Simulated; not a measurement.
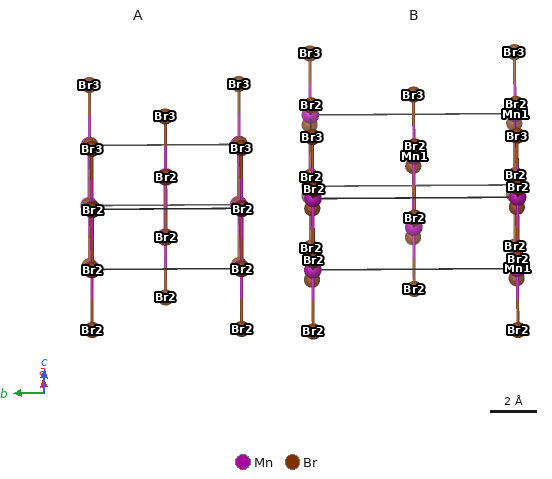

Two geometries of crystalline MnBr$_{2}$ (set up in C2/m) (coarse preliminary run), drawn at one scale. One is the start of a relaxation, the other its converged end. The picture is a ball-and-stick view of the conventional cell (2 times the calculation's cell), seen from a free direction. Lengths and directions refer to the drawn axes.

The calculation used an electronic-structure code, DFT PBE+U+D3(BJ), scalar-relativistic, plane waves, PAW. Set-up: plane-wave cutoff 420 eV; k-point mesh 4 × 4 × 6; occupations gaussian; smearing width 0.1 eV; U Mn 3.9 eV; collinear spin; cell and atoms relaxed; force threshold 0.05 eV/Å; at most 60 steps.

**Which one is relaxed?**

Structure A is the relaxed one. Case: 2 of 2 H2O taken out, relaxed. The energy falls by 138 meV per atom in 9 accepted moves (10 points after the start). Largest force component: 0.8 eV/Å at the start, 0.024 eV/Å at the end. The pressure goes from −3.10 to 0.02 GPa. The SCF was repeated once at an unchanged geometry on a basis and grid sized afresh for the cell, which shifted the energy by 1.0 meV per atom at most. The largest moves relative to the cell, 0.64 Å, are those of Br2 and Br3. Br2 goes along −c. Mn stays in place. The drawn cell changes as follows: a 7.727 → 7.971 Å (+3.2 %), b 8.916 → 6.517 Å (−26.9 %), c 3.906 → 3.782 Å (−3.2 %), β 99.2° → 115.7°; the volume changes by −33.3 %. Near-neighbour distances that change, for instance: Mn1–Br2 2.756 → 2.587 Å, Mn1–Br2 (another image) 2.705 → 2.637 Å. The space group stays C2/m (No. 12). The run took 2.1 min on 2 threads of Intel(R) Xeon(R) Platinum 8259CL CPU @ 2.50GHz (Skylake/Cascade Lake) (shared host), peak memory 0.64 GiB.
